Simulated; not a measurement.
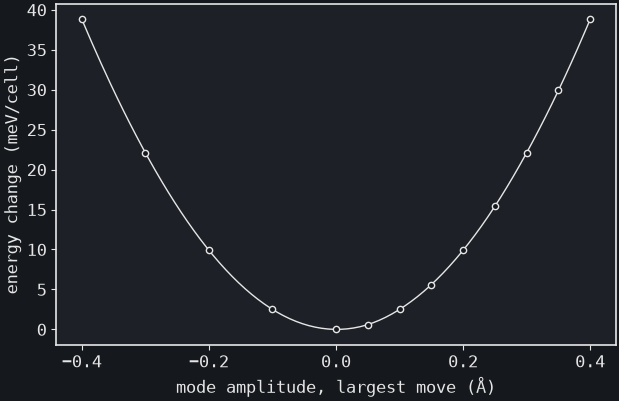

**Figure.** Energy change against mode amplitude for Te₂Mo, space group P-6m2 (No. 187).

The points at mode amplitude −0.3, −0.1, 0.2 and 0.4 follow from computed ones by symmetry.

The energy rises on both sides of the starting structure, which is therefore the lowest of these points. The energy change is 38.8 meV/cell at mode amplitude −0.40 Å and 38.8 meV/cell at 0.40 Å; the lowest computed point is at mode amplitude 0.00 Å (0.0 meV/cell), and no other minimum shows. The harmonic force constant k (E = k x²/2 near the start) is 0.498 eV/Å². The phonon wavenumber is 14.1 cm⁻¹.

How it was computed, with an electronic-structure code: a normal mode of the cell frozen into a crystal at growing amplitude, by plane-wave density functional theory with PAW datasets, free energies less that of the undisturbed cell; scalar-relativistic. Level: LDA, no spin polarisation.

- wave cutoff: 420 eV
- k mesh: 12×12×1
- occupations: Gaussian
- smearing width: 0.05 eV
- k shift: (0, 0, 0) (mesh steps)
- start: relaxed

Starting cell:
```yaml
crystal:
  lattice:
    - [3.47100, 0.00000, 0.00000]
    - [-1.73550, 3.00597, 0.00000]
    - [0.00000, 0.00000, 30.20654]
  atoms:
    - { symbol: Te, position: [0.00000, 0.00000, 0.94052] }
    - { symbol: Te, position: [0.33333, 0.66667, 0.71289] }
    - { symbol: Te, position: [0.33333, 0.66667, 0.16825] }
    - { symbol: Te, position: [0.33333, 0.66667, 0.83175] }
    - { symbol: Te, position: [0.33333, 0.66667, 0.28711] }
    - { symbol: Te, position: [0.00000, 0.00000, 0.05948] }
    - { symbol: Mo, position: [0.00000, 0.00000, 0.77222] }
    - { symbol: Mo, position: [0.00000, 0.00000, 0.22778] }
    - { symbol: Mo, position: [0.33333, 0.66667, 0.00000] }
```

Displacement pattern for amplitude 1 (x, y, z for each atom, in the order of the cell):
```csv
atom,x,y,z
Te1,0.02,0.02,0.00
Te2,0.71,0.71,0.00
Te3,-0.69,-0.69,0.00
Te4,0.69,0.69,0.00
Te5,-0.71,-0.71,0.00
Te6,-0.02,-0.02,0.00
Mo7,0.70,0.70,0.00
Mo8,-0.70,-0.70,0.00
Mo9,0.00,0.00,0.00
```

Cost: 9 of the runs behind this (LDA single point; inputs of 9 atoms) took 43 to 48 s of wall time each (median 44 s), on 2 threads of Arm Neoverse V1 or Intel Xeon 6975P-C (Granite Rapids). Launch command: `dft run input.yaml --threads 2 --pin off --max-ram 5120MiB --backend cpu --events-out ev --progress --plain --runs-dir out`. The hosts were shared, and the program was a development build.
